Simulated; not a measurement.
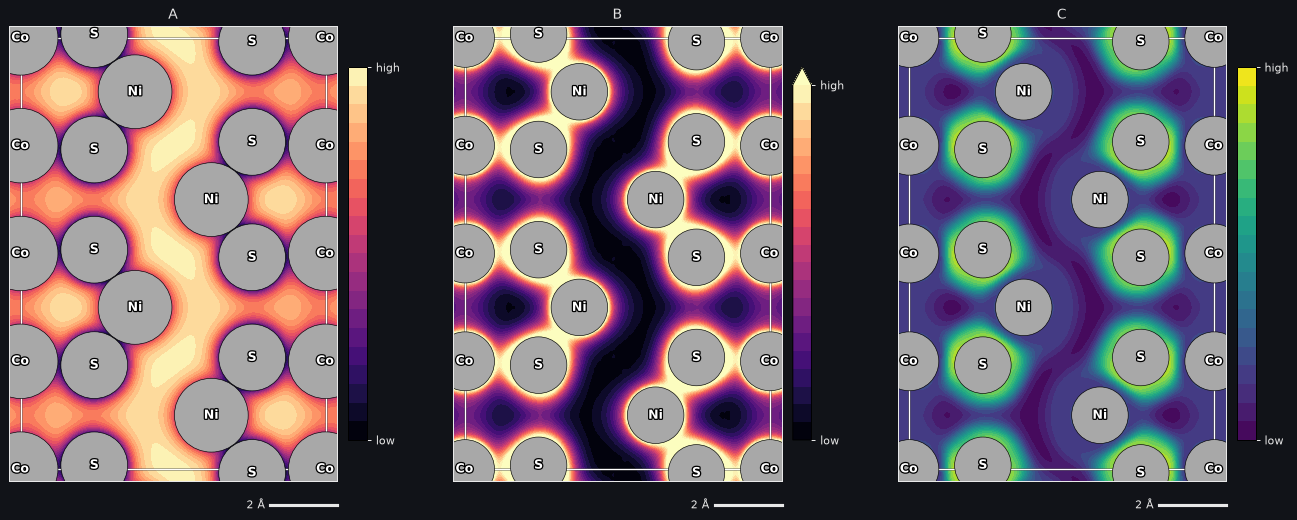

Co2NiS4: 3 fields on the (101) plane of the conventional cell, with unlabelled colour scales. Grey discs cover the atomic cores.

Space group Fd-3m; a cell that goes back to a database of computed crystals (as listed there, or changed since), not necessarily the ambient phase; computed without spin polarisation.

Computed with DFT LDA, scalar-relativistic, plane waves, PAW.

### The panels show electron localisation function, electrostatic potential energy of an electron and valence pseudo-density in some order. Assign them.

Panel A: electrostatic potential energy of an electron (low next to the atoms, rising into the space between them). Panel B: valence pseudo-density. Panel C: electron localisation function.

The LDA cell relaxation behind this (14 atoms in its input) took 83 s (wall time) on 4 threads of Arm Neoverse V2, with a peak memory of 0.96 GiB. The host was shared with other jobs. The program was a development build.
